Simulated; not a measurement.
# A series of single points on Al18Ga

System: Al18Ga (slab, 19 atoms in the cell).
Method: DFT PBE, scalar-relativistic, plane waves, PAW, PAW set soft_1, spin-polarised.

The 6 runs differ only in the geometry, by a shift of atoms along one path in a fixed cell. The shift s is measured from run 4: Ga19 moves along the Cartesian direction (0.15, 0.99, 0.00). The structure derives from a Materials Project entry.

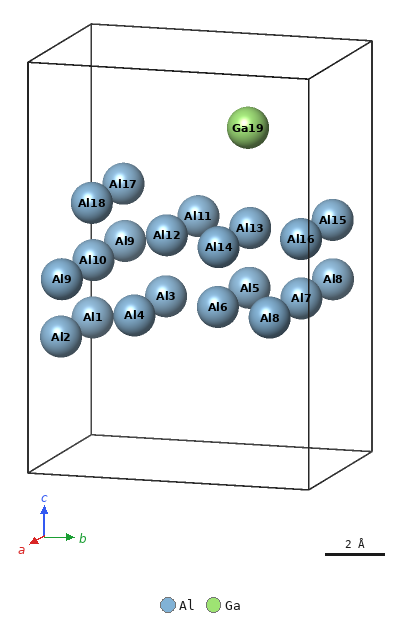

Figure 1. The structure of run 4 (spheres-only view of the cell of the calculation, with the vacuum cut short, seen slightly off an axis; atoms are numbered from 1 in the order of the input). An atom can appear more than once, as a periodic image.

**Input of run 4**
```yaml
crystal:
  lattice:
    - [5.707086311, 0.0, 0.0]
    - [-1.4267715777, 9.7014842372, 0.0]
    - [0.0, 0.0, 21.7903703877]
  atoms:
    - { symbol: Al, position: [0.2662216041, 0.0648864163, 0.1835673249] }
    - { symbol: Al, position: [0.7662216041, 0.0648864163, 0.1835673249] }
    - { symbol: Al, position: [0.3354806058, 0.3419224231, 0.2292626115] }
    - { symbol: Al, position: [0.8354806058, 0.3419224231, 0.2292626115] }
    - { symbol: Al, position: [0.1493324061, 0.5973296244, 0.2384016687] }
    - { symbol: Al, position: [0.6493324061, 0.5973296244, 0.2384016687] }
    - { symbol: Al, position: [0.4631842064, 0.8527368258, 0.2475407261] }
    - { symbol: Al, position: [0.9631842064, 0.8527368258, 0.2475407261] }
    - { symbol: Al, position: [0.0319772075, 0.1277109158, 0.293713881] }
    - { symbol: Al, position: [0.5319772075, 0.1277109158, 0.293713881] }
    - { symbol: Al, position: [0.0997917578, 0.4042231245, 0.3452563316] }
    - { symbol: Al, position: [0.5997917578, 0.4042231245, 0.3452563316] }
    - { symbol: Al, position: [0.4144000538, 0.6596656467, 0.3524469378] }
    - { symbol: Al, position: [0.9144000538, 0.6596656467, 0.3524469378] }
    - { symbol: Al, position: [0.226307693, 0.9110819227, 0.3607551943] }
    - { symbol: Al, position: [0.726307693, 0.9110819227, 0.3607551943] }
    - { symbol: Al, position: [0.2962427187, 0.1814071959, 0.4034061942] }
    - { symbol: Al, position: [0.7962427187, 0.1814071959, 0.4034061942] }
    - { symbol: Ga, position: [0.5462427187, 0.6814071959, 0.522266037], spin: 1.0 }
basis:
  ecutwfc: 420
kpoints:
  mp_grid: { grid: [5, 3, 1] }
hamiltonian:
  xc: pbe
  pseudopotentials: { kind: paw, paw: { folder: soft_1 } }
scf:
  occupations: { method: gaussian, width: 0.1 }
output:
  forces: true
  eigenvalues: true
  populations: true
magnetization:
  spin_polarized: true
efield:
  axis: 3
  dipole_correction: true
  ramp_width: 0.04
```

Command:
```bash
dft run input.yaml --threads 1 --pin off --max-ram 3072MiB --backend cpu --events-out ev --progress --plain --runs-dir out
```

Run 2 differs from it as follows:
```diff
-    - { symbol: Ga, position: [0.5462427187, 0.6814071959, 0.522266037], spin: 1.0 }
+    - { symbol: Ga, position: [0.4212427187, 0.4314071959, 0.522266037], spin: 1.0 }
```

**Results, with one run withheld**

```tsv
run	shift s of Ga19 (Å)	free energy per atom, from the lowest run given (meV)	force along the path (eV/Å)
1	−3.6772	0.00	−0.226
2	−2.4515	?	?
3	−1.2257	41.10	−0.039
4	0.0000	37.97	0.101
5	1.2257	28.51	0.205
6	2.4515	10.62	0.333
```

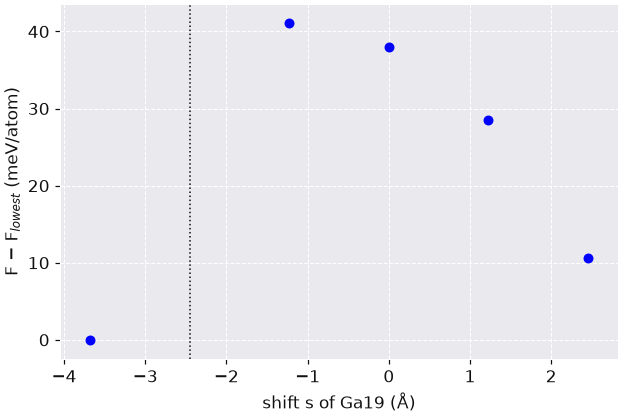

Figure 2. Free energy per atom of the runs given; the dotted line marks run 2.

Estimate the energy of run 2 from the others.

A cubic polynomial in the coordinate, fitted to the 5 runs given, misses them by at most 0.99 meV per atom. With x = s + 0.2451, it reads F = 40.175 − 4.1332 x − 3.4312 x² + 0.34367 x³ (meV per atom). At run 2 it gives 28.90 meV per atom, and the run itself gives 26.14. The slope of the fit gives a force −dF/ds of −0.305 eV/Å along the path (summed over the atoms that move), and the printed forces give −0.432 eV/Å. The fit has no minimum inside this range. The fit misses that run by 2.76 meV per atom.

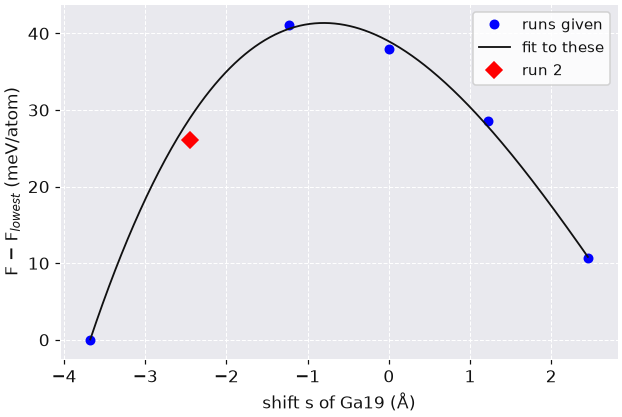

Figure 3. The fit and the withheld run.

**Output, shortened to warnings, some set-up lines, iterations and results (run 2)**
```
WARN: the starting moments were not kept: the SCF closed with an absolute magnetisation of 4.5e-5 μB, where they sum to 1 μB in size (1 site). That is at most 0.1 of that sum. Measured as dr2_m measures the in/out step, that magnetisation stands 2.5e-11 eV from none, at or under the dr2_threshold of 1.0e-7 eV: it is no larger than a step whose dr2_m would equal this threshold. The system may hold …
Basis set: ecut = 420 eV, 23617 PW (Γ), exchange–correlation on 80×144×300 points (8 copies of the dense FFT grid, shifted against one another)
Symmetry: 1 space group operations
k-points: 8 of 15 (time reversal used)
Initial density: superposition of atomic densities (neutral atoms: chi_scale 0, normalization atom)
[...]
SCF iter   1: F=—  HF=-13454.952806 eV  |F-HF|=—  |Δ(HF+E_count)|=         —  Δρ=1.58e-2 (↑1.58e-2 ↓1.47e-2)  dr2=2.30e1  dr2_m=1.96e0  M=0.012 μB ∫|m|=0.033 μB  β_m=0.30  …
SCF iter   2: F=—  HF=-13452.152818 eV  |F-HF|=—  |Δ(HF+E_count)|=    2.80e0  Δρ=1.09e-2 (↑1.09e-2 ↓1.04e-2)  dr2=1.00e1  dr2_m=9.71e-1  M=0.013 μB ∫|m|=0.029 μB  β_m=0.30  …
SCF iter   3: F=—  HF=-13452.153137 eV  |F-HF|=—  |Δ(HF+E_count)|=   3.19e-4  Δρ=1.09e-2 (↑8.80e-3 ↓1.09e-2)  dr2=5.44e1  dr2_m=4.51e-1  M=0.403 μB ∫|m|=0.434 μB  β_m=0.30  …
SCF iter   4: F=—  HF=-13451.770562 eV  |F-HF|=—  |Δ(HF+E_count)|=   3.83e-1  Δρ=8.66e-3 (↑7.47e-3 ↓8.66e-3)  dr2=4.23e1  dr2_m=2.23e-1  M=0.511 μB ∫|m|=0.544 μB  β_m=0.30  …
SCF iter   5: F=—  HF=-13451.429660 eV  |F-HF|=—  |Δ(HF+E_count)|=   3.41e-1  Δρ=6.70e-3 (↑6.27e-3 ↓6.70e-3)  dr2=2.95e1  dr2_m=1.12e-1  M=0.639 μB ∫|m|=0.680 μB  β_m=1.00  …
[... 14 lines ...]
SCF iter  20: F=—  HF=-13450.463901 eV  |F-HF|=—  |Δ(HF+E_count)|=   5.08e-7  Δρ=1.76e-6 (↑1.76e-6 ↓1.76e-6)  dr2=1.39e-7  dr2_m=2.58e-8  M=0.001 μB ∫|m|=0.001 μB  β_m=0.83  …
SCF iter  21: F=—  HF=-13450.463901 eV  |F-HF|=—  |Δ(HF+E_count)|=   2.11e-7  Δρ=5.47e-7 (↑5.47e-7 ↓5.17e-7)  dr2=3.51e-9  dr2_m=2.89e-9  M=0.000 μB ∫|m|=0.000 μB  β_m=0.91  …
SCF iter  22: F=—  HF=-13450.463901 eV  |F-HF|=—  |Δ(HF+E_count)|=   2.55e-8  Δρ=1.36e-7 (↑1.36e-7 ↓1.32e-7)  dr2=1.21e-9  dr2_m=1.65e-10  M=0.000 μB ∫|m|=0.000 μB  β_m=0.94  …
SCF iter  23: F=-13450.463901 eV  HF=-13450.463901 eV  |F-HF|=1.51e-10  |Δ(HF+E_count)|=   1.56e-9  Δρ=5.29e-8 (↑5.10e-8 ↓5.29e-8)  dr2=8.31e-11  dr2_m=2.30e-11  M=0.000 μB …
SCF 1 converged in 23 iterations: F = -13450.463901 eV  dr2 = 8.31e-11
WARN: the starting moments were not kept: the SCF closed with an absolute magnetisation of 4.5e-5 μB, where they sum to 1 μB in size (1 site). That is at most 0.1 of that sum. Measured as dr2_m measures the in/out step, that magnetisation stands 2.5e-11 eV from none, at or under the dr2_threshold …
SCF converged after 23 iterations
Magnetization: 0.0000 μB (33.5000 up, 33.5000 down)
Absolute magnetization: 0.0000 μB (∫|ρ↑−ρ↓|, with the PAW one-centre terms)
Spin contamination: 0.0000 ħ² per cell (⟨S²⟩ above its minimum at these occupations)
[...]
```

Warnings of the run: starting moments were lost or changed.

Timing: 6 timed runs behind this (PBE single point; inputs of 19 atoms) took 63 s to 5.2 min of wall time each (median 92 s), on one thread of AMD EPYC 9R45 (Zen 5) or Arm Neoverse V2. The hosts were shared, so the times are rough. The program was a development build.
